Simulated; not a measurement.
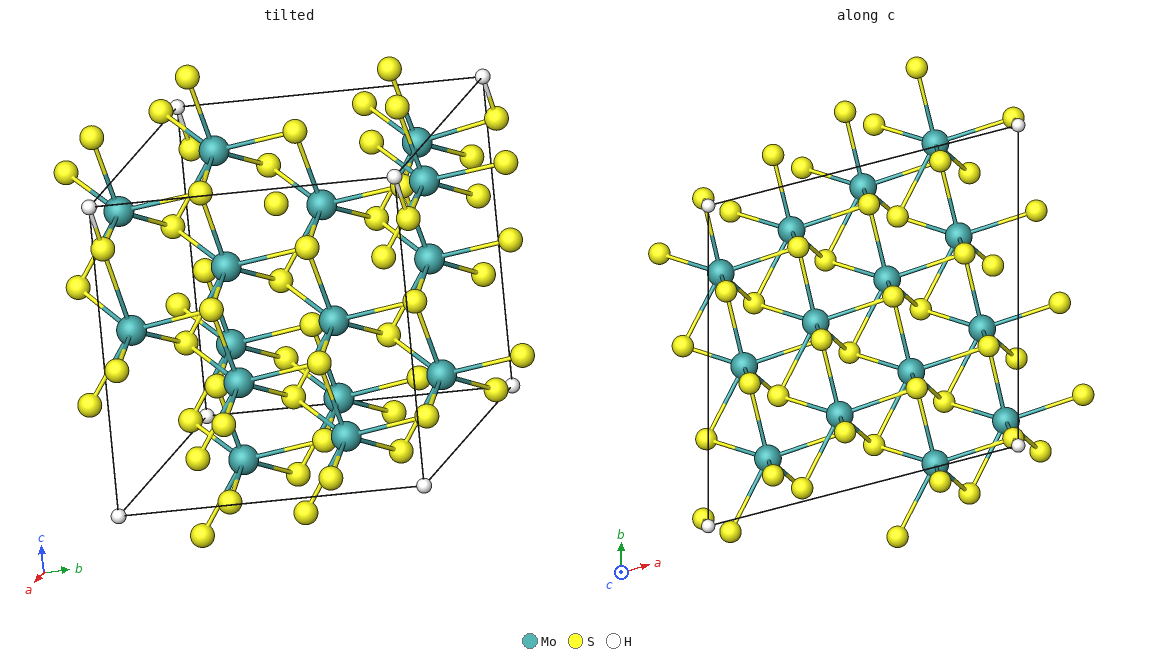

The crystal in a ball-and-stick representation, seen slightly off an axis and along the c axis. The frame is the simulation cell; atoms at its boundary are shown with their periodic copies. Some neighbours outside the box are added.

The composition is Mo₁₃HS₂₆.

### Describe the environment of the Mo atoms.

Each Mo has six S in a distorted trigonal prismatic arrangement. Some metal-metal contacts may not be counted.

### What does the coordination shell of H look like?

One S.

### What kind of network do the bonds form?

The contacts within bonding distance build Mo13HS26 layers parallel to (111).

Origin of the cell: a structure listed in the Materials Project, repeated into a supercell with a point defect put in. The atoms were relaxed in a fixed cell with the program, DFT PBE, scalar-relativistic, plane waves, PAW.

The PBE relaxation behind this (40 atoms in its input) took 7 min (wall time) on 4 threads of AMD EPYC 9R45 (Zen 5), with a peak memory of 3.8 GiB. The host was shared, so the time is rough. The program was a development build.
